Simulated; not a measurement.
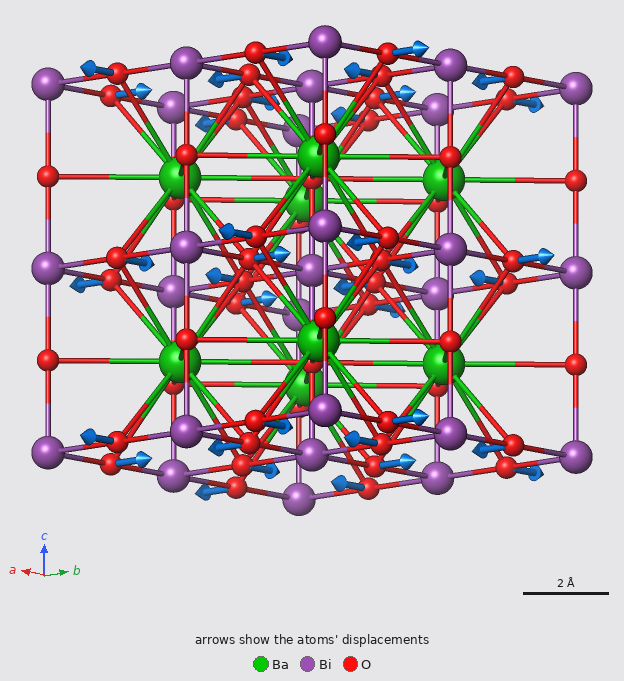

The lowest optical mode of crystalline BaBiO3, space group Fm-3m (No. 225), at the zone centre. The blue arrows are the displacements of the atoms (eigenvector over the root of the mass), of arbitrary overall length and sign. Style: ball-and-stick. Shown: the conventional cell (4 times the calculation's cell), from a free direction. Lengths and directions refer to the drawn axes.

Level of theory: DFT PBE, scalar-relativistic, plane waves, PAW.

Input
```yaml
crystal:
  lattice:
    - [0.0, 4.4142385134, 4.4142385134]
    - [4.4142385134, 0.0, 4.4142385134]
    - [4.4142385134, 4.4142385134, 0.0]
  atoms:
    - { symbol: Ba, position: [0.25, 0.25, 0.25] }
    - { symbol: Ba, position: [0.75, 0.75, 0.75] }
    - { symbol: Bi, position: [0.0, 0.0, 0.0] }
    - { symbol: Bi, position: [0.5, 0.5, 0.5] }
    - { symbol: O, position: [0.7496406567, 0.2503593433, 0.2503593433] }
    - { symbol: O, position: [0.2503593433, 0.7496406567, 0.2503593433] }
    - { symbol: O, position: [0.2503593433, 0.7496406567, 0.7496406567] }
    - { symbol: O, position: [0.7496406567, 0.2503593433, 0.7496406567] }
    - { symbol: O, position: [0.2503593433, 0.2503593433, 0.7496406567] }
    - { symbol: O, position: [0.7496406567, 0.7496406567, 0.2503593433] }
basis:
  ecutwfc: 420
kpoints:
  mp_grid: { grid: [8, 8, 8] }
hamiltonian:
  xc: pbe
scf:
  occupations: { method: fermi_dirac, width: 0.15 }
output:
  eigenvalues: true
phonons:
  method: dfpt
  eigenvectors: true
```

Launched with:
```bash
dft run input.yaml --threads 4 --pin off --max-ram 12288MiB --backend cpu --events-out ev --progress --plain --runs-dir out
```

The frequencies depend somewhat on the k-mesh and the smearing.

Is this crystal at a minimum with respect to the drawn distortion?

Answer. No. This is the T₁g mode (triply degenerate; one member of the set is drawn) at 131i cm⁻¹, the lowest optical level, silent by symmetry (neither infrared- nor Raman-active). The Ba and Bi (4a) and Bi (4b) atoms stay at rest; atoms of one kind move against one another, with no net shift of their sublattice. The frequency is imaginary, so the structure is unstable against this distortion. Freezing in the drawn pattern lowers the space group from Fm-3m to I4/m (No. 87).

The PBE phonon run behind this took 22 min on 4 threads (processor not recorded). The program was a development build.
